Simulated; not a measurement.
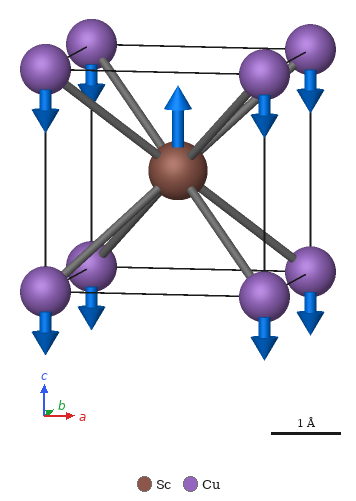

The lowest optical mode of a crystal of ScCu, space group Pm-3m (No. 221), at the zone centre. The blue arrows are the displacements of the atoms (eigenvector over the root of the mass), of arbitrary overall length and sign. A ball-and-stick model of the cell of the calculation, seen slightly off an axis.

Method: DFT PBE, scalar-relativistic, plane waves, PAW. Set-up: plane-wave cutoff 420 eV; k-point mesh 20 × 20 × 20; occupations fermi dirac; smearing width 0.15 eV; no spin polarisation.

The frequencies depend somewhat on the k-mesh and the smearing.

### Is this crystal at a minimum with respect to the drawn distortion?

Yes: this softest mode has a real frequency, and so have all others here. That speaks for this wave vector alone: the rest of the zone isn't judged here. This is the T₁u mode (triply degenerate; one member of the set is drawn) at 5.52 THz, the only optical level, infrared-active by symmetry. The Sc sublattice moves against the Cu sublattice, along c; the kinetic energy is shared as Sc 59 %, Cu 41 %. In this calculation the crystal has no gap, so free carriers would screen its infrared response.

The PBE phonon run behind this took 2 min on one thread of AMD EPYC 7R43 (Zen 3), with a peak memory of 1.8 GiB. The command was `dft run input.yaml --threads 1 --pin off --max-ram 2560MiB --backend cpu --events-out ev --progress --plain --runs-dir out`. The host was shared, so the time is rough. The program was a development build.
